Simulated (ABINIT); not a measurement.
# Zn (Zinc) (P6_3/mmc) in ABINIT: convergence with cutoff

Aim: find how far cutoff must go before the results for Zn (Zinc) settle, at r2SCAN. This setting moves, with any that are tied to it; all else stays.

Everything below comes from runs of ABINIT 10.8.3 (patched build). Logs are shortened: lines on timing, memory, paths and dates and some standing lists are left out, and cuts for length are marked. The log counts tension as positive stress, the text compression.

## 1. Starting point

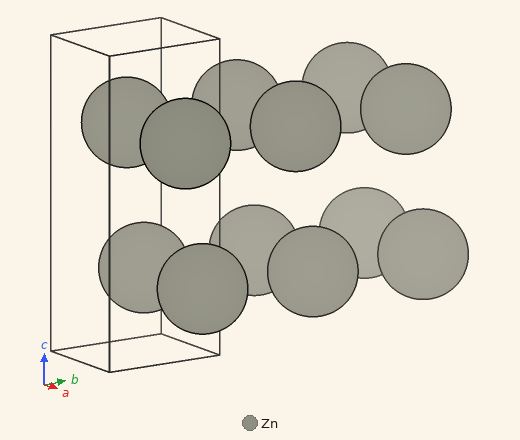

The structure, seen slightly off an axis (zinc grey).

## 2. With cutoff 10.5 Ha

Input file run.abi:

```
# Pseudopotentials
pp_dirpath "./"
pseudos "Zn.GGA_PBE-JTH.xml"

# Structure
acell 5.0455687528 5.0455687527 9.3843799349
rprim
     1.0000000000     0.0000000000     0.0000000000
    -0.5000000000     0.8660254038     0.0000000000
     0.0000000000     0.0000000000     1.0000000000
ntypat 1
znucl 30
natom 2
typat 1 1
xred
     0.6666666667     0.3333333333     0.7500000000
     0.3333333333     0.6666666667     0.2500000000

# Plane-wave basis
ecut 285.719556 eV
pawecutdg 63.6

# k points
kptopt 1
ngkpt 9 9 5
nshiftk 1
shiftk 0.0 0.0 0.0

# Exchange and correlation
ixc -497498
usekden 1
pawxcdev 0

# Bands and occupations
nband 16
occopt 6
tsmear 0.05 eV

# SCF cycle
nstep 100
tolvrs 1.0e-7

# Output
iomode 3
prtwf 0
prtden 0
prteig 0
prtebands 0
```

Potentials or basis: JTH PAW PBE v2.0.

Command:

```
> abinit run.abi > log 2>&1
```

run.abo:

```text
.Version 10.8.3 of ABINIT
 Symmetries : space group P6_3/m m c (#194); Bravais hP (primitive hexag.)
================================================================================
 Values of the parameters that define the memory need of the present run
     intxc =       0    ionmov =       0      iscf =      17    lmnmax =      18
     lnmax =       6     mgfft =      30  mpssoang =       3    mqgrid =    3369
     natom =       2  nloc_mem =       2    nspden =       1   nspinor =       1
    nsppol =       1      nsym =      24    n1xccc =       1    ntypat =       1
    occopt =       6   xclevel =       2
       mpw =         350          nfft =        7680          nkpt =          36
 PAW method is used; the additional fine FFT grid is defined by:
   mgfftf=        72    nfftf =    115200
================================================================================
================================================================================

--------------------------------------------------------------------------------
------------- Echo of variables that govern the present computation ------------
--------------------------------------------------------------------------------
 -outvars: echo values of preprocessed input variables --------
            acell      5.0455687528E+00  5.0455687527E+00  9.3843799349E+00 Bohr
              amu      6.53900000E+01
             ecut      1.05000000E+01 Hartree
              ixc     -497498
         kptrlatt        9    0    0      0    9    0      0    0    5
          kptrlen      4.54101188E+01
            natom           2
            nband          16
            ngfft          16      16      30
          ngfftdg          40      40      72
             nkpt          36
            nstep         100
             nsym          24
           ntypat           1
           occopt           6
        pawecutdg      6.36000000E+01 Hartree
         pawxcdev           0
           prtden           0
        prtebands           0
           prteig           0
          prtkden           1
            prtwf           0
            rprim      1.0000000000E+00  0.0000000000E+00  0.0000000000E+00
                      -5.0000000000E-01  8.6602540380E-01  0.0000000000E+00
                       0.0000000000E+00  0.0000000000E+00  1.0000000000E+00
          spgroup         194
           tolvrs      1.00000000E-07
           tsmear      1.83746611E-03 Hartree
            typat      1  1
          usekden           1
           useylm           1
           xangst      1.3349999991E+00  7.7076260885E-01  3.7244999975E+00
                       1.7639248479E-11  1.5415252177E+00  1.2414999992E+00
            xcart      2.5227843764E+00  1.4565302388E+00  7.0382849512E+00
                       3.3333348693E-11  2.9130604776E+00  2.3460949837E+00
             xred      6.6666666667E-01  3.3333333333E-01  7.5000000000E-01
                       3.3333333333E-01  6.6666666667E-01  2.5000000000E-01
            znucl       30.00000

================================================================================

 chkinp: Checking input parameters for consistency.

================================================================================
== DATASET  1 ==================================================================

--- !DatasetInfo
iteration_state: {dtset: 1, }
dimensions: {natom: 2, nkpt: 36, mband: 16, nsppol: 1, nspinor: 1, nspden: 1, mpw: 350, }
cutoff_energies: {ecut:  10.5, pawecutdg:  63.6, }
electrons: {nelect:   2.40000000E+01, charge:   0.00000000E+00, occopt:   6.00000000E+00, tsmear:   1.83746611E-03, }
meta: {optdriver: 0, ionmov: 0, optcell: 0, iscf: 17, paral_kgb: 0, }
...

 Real(R)+Recip(G) space primitive vectors, cartesian coordinates (Bohr,Bohr^-1):
 R(1)=  5.0455688  0.0000000  0.0000000  G(1)=  0.1981937  0.1144272  0.0000000
 R(2)= -2.5227844  4.3695907  0.0000000  G(2)=  0.0000000  0.2288544  0.0000000
 R(3)=  0.0000000  0.0000000  9.3843799  G(3)=  0.0000000  0.0000000  0.1065601
 Unit cell volume ucvol=  2.0689808E+02 bohr^3
[... 79 lines left out ...]
xred      :
- [  6.6667E-01,   3.3333E-01,   7.5000E-01, Zn]
- [  3.3333E-01,   6.6667E-01,   2.5000E-01, Zn]
cartesian_forces: # hartree/bohr
- [ -0.00000000E+00,  -0.00000000E+00,  -3.58660514E-30, ]
- [ -0.00000000E+00,  -0.00000000E+00,   3.58660514E-30, ]
force_length_stats: {min:   3.58660514E-30, max:   3.58660514E-30, mean:   3.58660514E-30, }
...

 Integrated electronic density in atomic spheres:
 ------------------------------------------------
 Atom  Sphere_radius  Integrated_density
    1        2.30770         10.74118018
    2        2.30770         10.74118018

================================================================================

 ----iterations are completed or convergence reached----

 Mean square residual over all n,k,spin=   25.415E-07; max=  99.119E-05
 reduced coordinates (array xred) for    2 atoms
       0.666666666667      0.333333333333      0.750000000000
       0.333333333333      0.666666666667      0.250000000000
 rms dE/dt=  1.9432E-29; max dE/dt=  3.3658E-29; dE/dt below (all hartree)
    1       0.000000000000      0.000000000000      0.000000000000
    2       0.000000000000      0.000000000000     -0.000000000000

 cartesian coordinates (angstrom) at end:
    1      1.33499999911616     0.77076260885134     3.72449999747660
    2      0.00000000001764     1.54152521770269     1.24149999915887

 cartesian forces (hartree/bohr) at end:
    1     -0.00000000000000    -0.00000000000000    -0.00000000000000
    2     -0.00000000000000    -0.00000000000000     0.00000000000000
 frms,max,avg= 2.0707274E-30 3.5866051E-30   0.000E+00  0.000E+00  0.000E+00 h/b

 cartesian forces (eV/Angstrom) at end:
    1     -0.00000000000000    -0.00000000000000    -0.00000000000000
    2     -0.00000000000000    -0.00000000000000     0.00000000000000
 frms,max,avg= 1.0648109E-28 1.8443065E-28   0.000E+00  0.000E+00  0.000E+00 e/A
 length scales=  5.045568752800  5.045568752700  9.384379934900 bohr
              =  2.669999998215  2.669999998162  4.965999996635 angstroms
 Fermi (or HOMO) energy (hartree) =   0.38809   Average Vxc (hartree)=  -0.40292
 Eigenvalues (hartree) for nkpt=  36  k points:
 kpt#   1, nband= 16, wtk=  0.00247, kpt=  0.0000  0.0000  0.0000 (reduced coord)
  -0.01931    0.04860    0.07576    0.08387    0.08387    0.08436    0.08436    0.09808
   0.09808    0.10720    0.10720    0.23854    0.26116    0.89675    1.02834    1.05017
      occupation numbers for kpt#   1
   2.00000    2.00000    2.00000    2.00000    2.00000    2.00000    2.00000    2.00000
   2.00000    2.00000    2.00000    2.00000    2.00000    0.00000    0.00000    0.00000
 prteigrs : prtvol=0 or 1, do not print more k-points.

--- !EnergyTerms
iteration_state     : {dtset: 1, }
comment             : Components of total free energy in Hartree
kinetic             :  1.34604742699922E+01
hartree             :  2.83321932136410E+01
xc                  : -3.21150812496536E+00
Ewald energy        : -8.83563079058047E+01
psp_core            :  1.91299242538559E+00
local_psp           : -1.12553954987931E+02
PAW spherical_terms :  4.51349343853744E+01
internal            : -1.15281176724308E+02
'-kT*entropy'       : -3.22329709729875E-05
total_energy        : -1.15281208957279E+02
total_energy_eV     : -3.13696150384015E+03
...

--- !EnergyTermsDC
iteration_state     : {dtset: 1, }
comment             : '"Double-counting" decomposition of free energy'
band_energy         :  2.64231278037180E+00
Ewald energy        : -8.83563079058047E+01
psp_core            :  1.91299242538559E+00
xc_dc               : -2.74354267054756E+01
PAW spherical_terms : -4.04470961928796E+00
internal            : -1.15281139024811E+02
'-kT*entropy'       : -3.22329709729875E-05
total_energy_dc     : -1.15281171257782E+02
total_energy_dc_eV  : -3.13696047798459E+03
...

--- !EnergyTermsWithPAWCore
iteration_state     : {dtset: 1, }
comment             : 'Components of total free energy, including PAW core contributions'
Total energy        : -3.59252134290732E+03
Total energy DC     : -3.59252130520782E+03
Total energy (eV)   : -9.77574858587814E+04
Total energy DC (eV): -9.77574848329259E+04
...

 Cartesian components of stress tensor (hartree/bohr^3)
  sigma(1 1)=  3.43218686E-03  sigma(3 2)=  0.00000000E+00
  sigma(2 2)=  3.43218686E-03  sigma(3 1)=  0.00000000E+00
  sigma(3 3)=  3.27895475E-03  sigma(2 1)= -1.45071295E-13

-Cartesian components of stress tensor (GPa)         [Pressure= -9.9476E+01 GPa]
- sigma(1 1)=  1.00978424E+02  sigma(3 2)=  0.00000000E+00
- sigma(2 2)=  1.00978424E+02  sigma(3 1)=  0.00000000E+00
- sigma(3 3)=  9.64701794E+01  sigma(2 1)= -4.26814486E-09

== END DATASET(S) ==============================================================
================================================================================

 -outvars: echo values of variables after computation  --------
            acell      5.0455687528E+00  5.0455687527E+00  9.3843799349E+00 Bohr
           etotal     -1.1528117126E+02
            fcart     -0.0000000000E+00 -0.0000000000E+00 -3.5866051378E-30
                      -0.0000000000E+00 -0.0000000000E+00  3.5866051378E-30
            rprim      1.0000000000E+00  0.0000000000E+00  0.0000000000E+00
                      -5.0000000000E-01  8.6602540380E-01  0.0000000000E+00
                       0.0000000000E+00  0.0000000000E+00  1.0000000000E+00
           strten      3.4321868634E-03  3.4321868634E-03  3.2789547512E-03
                       0.0000000000E+00  0.0000000000E+00 -1.4507129522E-13
           xangst      1.3349999991E+00  7.7076260885E-01  3.7244999975E+00
                       1.7639248479E-11  1.5415252177E+00  1.2414999992E+00
             xred      6.6666666667E-01  3.3333333333E-01  7.5000000000E-01
                       3.3333333333E-01  6.6666666667E-01  2.5000000000E-01
 Calculation completed.
```

Run time: 21 s. Hardware: 1 thread of Arm Neoverse V2, shared host; peak memory 0.14 GiB.

Results:

```
Free energy                                           : -3136.9605 eV
Band gap on the k mesh                                : none (metal or under the smearing width)
Valence electrons inside the program's atomic spheres : Zn 10.74 (radii [1.2212] Å)
```

## 3. With cutoff 13 Ha

run.abi: that of step 2 with these lines changed.

```diff
@@ -19,3 +19,3 @@
 # Plane-wave basis
-ecut 285.719556 eV
+ecut 353.748021 eV
 pawecutdg 63.6
```

Potentials or basis: JTH PAW PBE v2.0.

Command:

```
> abinit run.abi > log 2>&1
```

Wall time 29 s (1 thread of Arm Neoverse V2, shared host); peak memory 0.14 GiB.

The run converged. Its results:

| Quantity | Value |
| --- | --- |
| Free energy | -3139.0539 eV |
| Band gap on the k mesh | none (metal or under the smearing width) |
| Valence electrons inside the program's atomic spheres | Zn 10.74 (radii [1.2212] Å) |

## 4. With cutoff 15.5 Ha

run.abi: that of step 3 with these lines changed.

```diff
@@ -19,3 +19,3 @@
 # Plane-wave basis
-ecut 353.748021 eV
+ecut 421.776487 eV
 pawecutdg 63.6
```

Command:

```
> abinit run.abi > log 2>&1
```

It took 51 s on 1 thread of Arm Neoverse V2, shared host; peak memory 0.14 GiB.

The run converged. Its results:

- Free energy: -3139.1056 eV
- Band gap on the k mesh: none (metal or under the smearing width)
- Valence electrons inside the program's atomic spheres: Zn 10.74 (radii [1.2212] Å)

## 5. With cutoff 18 Ha

run.abi: that of step 4 with these lines changed.

```diff
@@ -19,3 +19,3 @@
 # Plane-wave basis
-ecut 421.776487 eV
+ecut 489.804952 eV
 pawecutdg 63.6
```

Command:

```
> abinit run.abi > log 2>&1
```

It took 60 s on 1 thread of Arm Neoverse V2, shared host; peak memory 0.15 GiB.

Results (log left out):

| Property | Result |
| --- | --- |
| Free energy | -3139.1525 eV |
| Band gap on the k mesh | none (metal or under the smearing width) |
| Valence electrons inside the program's atomic spheres | Zn 10.74 (radii [1.2212] Å) |

## 6. With cutoff 22 Ha

run.abi: that of step 5 with these lines changed.

```diff
@@ -19,3 +19,3 @@
 # Plane-wave basis
-ecut 489.804952 eV
+ecut 598.650497 eV
 pawecutdg 63.6
```

Potentials or basis: JTH PAW PBE v2.0.

Command:

```
> abinit run.abi > log 2>&1
```

It took 83 s on 1 thread of Arm Neoverse V2, shared host; peak memory 0.16 GiB.

It converged, with:

```yaml
Free_energy: -3139.2118 eV
Pressure: -4.9 GPa
Band_gap_on_the_k_mesh: none (metal or under the smearing width)
Valence_electrons_inside_the_program's_atomic_spheres: Zn 10.74 (radii [1.2212] Å)
```

## 7. With cutoff 26 Ha

run.abi: that of step 6 with these lines changed.

```diff
@@ -19,3 +19,3 @@
 # Plane-wave basis
-ecut 598.650497 eV
+ecut 707.496042 eV
 pawecutdg 63.6
```

Command:

```
> abinit run.abi > log 2>&1
```

Run time: 2.1 min. Hardware: 1 thread of Arm Neoverse V2, shared host; peak memory 0.16 GiB.

It converged, with:

```yaml
Free_energy: -3139.2183 eV
Pressure: -4.5 GPa
Band_gap_on_the_k_mesh: none (metal or under the smearing width)
Valence_electrons_inside_the_program's_atomic_spheres: Zn 10.74 (radii [1.2212] Å)
```

## 8. With cutoff 30 Ha

run.abi: that of step 7 with these lines changed.

```diff
@@ -19,3 +19,3 @@
 # Plane-wave basis
-ecut 707.496042 eV
+ecut 816.341587 eV
 pawecutdg 63.6
```

Command:

```
> abinit run.abi > log 2>&1
```

It took 2 min on 1 thread of Arm Neoverse V2, shared host; peak memory 0.17 GiB.

It converged, with:

| Quantity | Value |
| --- | --- |
| Free energy | -3139.2215 eV |
| Pressure | -4.6 GPa |
| Band gap on the k mesh | none (metal or under the smearing width) |
| Valence electrons inside the program's atomic spheres | Zn 10.74 (radii [1.2212] Å) |

## 9. With cutoff 35 Ha

run.abi: that of step 8 with these lines changed.

```diff
@@ -19,3 +19,3 @@
 # Plane-wave basis
-ecut 816.341587 eV
+ecut 952.398519 eV
 pawecutdg 63.6
```

Potentials or basis: JTH PAW PBE v2.0.

Command:

```
> abinit run.abi > log 2>&1
```

Wall time 1.8 min (1 thread of Arm Neoverse V2, shared host); peak memory 0.18 GiB.

Results (log left out):

```
Free energy                                           : -3139.2260 eV
Pressure                                              : -4.5 GPa
Band gap on the k mesh                                : none (metal or under the smearing width)
Valence electrons inside the program's atomic spheres : Zn 10.74 (radii [1.2212] Å)
```

## 10. With cutoff 41.5 Ha

run.abi: that of step 9 with these lines changed.

```diff
@@ -19,3 +19,3 @@
 # Plane-wave basis
-ecut 952.398519 eV
+ecut 1129.272529 eV
 pawecutdg 63.6
```

Command:

```
> abinit run.abi > log 2>&1
```

Wall time 3.1 min (1 thread of Arm Neoverse V2, shared host); peak memory 0.19 GiB.

Results (log left out):

```
Free energy                                           : -3139.2268 eV
Pressure                                              : -4.5 GPa
Band gap on the k mesh                                : none (metal or under the smearing width)
Valence electrons inside the program's atomic spheres : Zn 10.74 (radii [1.2212] Å)
```

## 11. Summary

```csv
cutoff,energy less the tightest run (meV/atom),SCF cycles,CPU time (s),peak memory (GiB)
10.5 Ha,1133.14,10,21,0.14
13 Ha,86.42,11,29,0.14
15.5 Ha,60.59,18,51,0.14
18 Ha,37.11,19,60,0.15
22 Ha,7.50,17,83,0.16
26 Ha,4.21,23,130,0.16
30 Ha,2.64,17,120,0.17
35 Ha,0.40,11,110,0.18
41.5 Ha,0.00,16,180,0.19
```

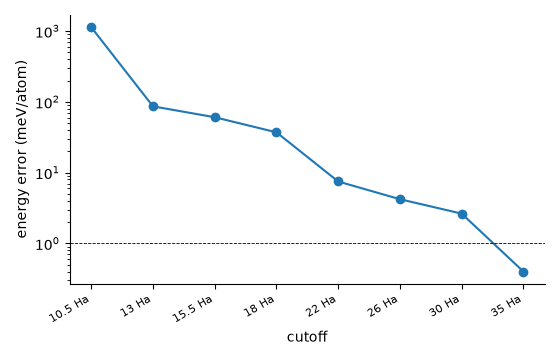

Size of the energy error against the tightest run, which is left out; errors under 0.01 meV/atom are drawn at 0.01, and the dashed line marks 1 meV/atom.

Against the tightest run, the energy stays within 1 meV/atom from 35 Ha on. The tightest run that finished is the yardstick and may itself not be fully converged.

Caveats: totals of a meta-GGA on PAW files have another zero than those of a GGA; the PAW data sets were made with another functional, which shifts forces and pressure a little.
